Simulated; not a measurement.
CoSi

Input

```
crystal:
  lattice:
    - [2.781334, 0.0, 0.0]
    - [0.0, 2.781334, 0.0]
    - [0.0, 0.0, 2.781334]
  atoms:
    - { symbol: Co, position: [-0.010183, -0.011176, -0.000176], spin: 2.0 }
    - { symbol: Si, position: [0.492713, 0.50471, 0.510975] }
hamiltonian:
  xc: pbe
  pseudopotentials: { kind: paw }
magnetization:
  spin_polarized: true
kpoints:
  mp_grid: { grid: [10, 10, 10] }
scf:
  occupations: { method: fermi_dirac, width: 0.05 }
output:
  forces: true
  stress: true
  eigenvalues: true
  write_density: true
  write_potential: true
  elf: true
  volumetric_format: npy
```

Command:

```sh
dft run input.yaml --threads 2 --pin off --max-ram 5120MiB --backend cpu --events-out ev --progress --plain --runs-dir out
```

Below, planes, directions and counts refer to the cell of the magnetic structure (a = 2.78 Å, b = 2.78 Å, c = 2.78 Å, α = 90.00°, β = 90.00°, γ = 90.00°).

Space group P1; a structure from a database of computed crystals, not necessarily the ambient phase; changed on purpose from its base cell (atoms moved at random by about 0.05 A); spin-polarised.

These are results of Kohn-Sham DFT of a periodic cell, PBE, built-in PAW, not measurements.

Q: What will maps of the valence pseudo-density, electron localisation function and spin density show?

A: Co–Si (2.41 Å): ρ at the midpoint is about 0.41 e/Å³; the ELF peaks at about 0.65 in the valence shell of Si, 0.9 Å from its nucleus, and is about 0.45 at the midpoint.
Co–Si (2.42 Å): ρ is about 0.4 e/Å³ halfway; the ELF peaks at about 0.65 in the valence shell of Si, 0.9 Å from its nucleus, and is about 0.45 at the midpoint.
The largest spin moments sit on Co: +0.6 μB in one cell of 2 atoms: parallel main moments, as they must be, since the calculation's own cell holds one magnetic site. The cell of the calculation (2 atoms) carries 0.5 μB of net spin moment.

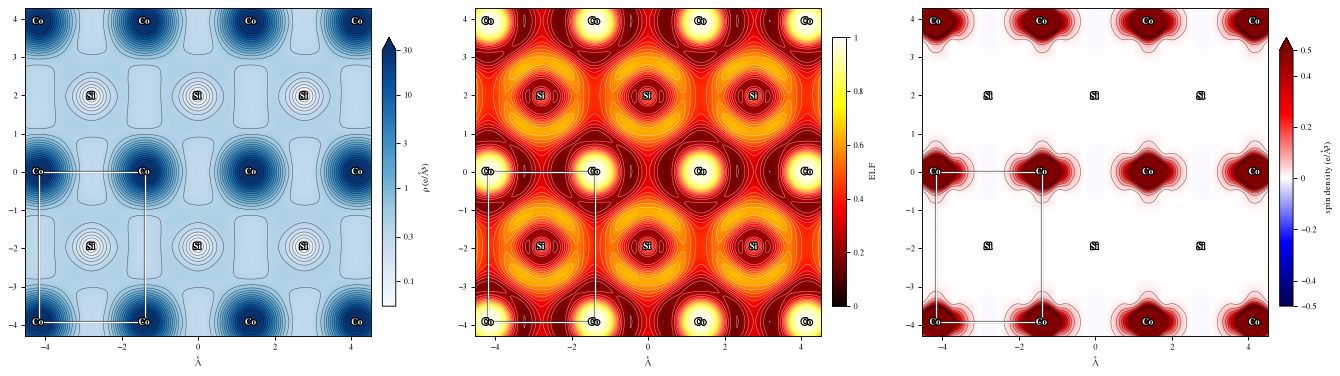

Computed valence pseudo-density, electron localisation function and spin density on the (101) plane of the cell of the magnetic structure, in this order. 

Core electrons are frozen (PAW), and the valence fields are smoothed inside the atomic spheres.

Timing: the PBE single point behind this (2 atoms in its input) took 15 s on 2 threads of Intel Xeon 6975P-C (Granite Rapids), with a peak memory of 0.7 GiB. The host was shared with other jobs. The program was a development build.
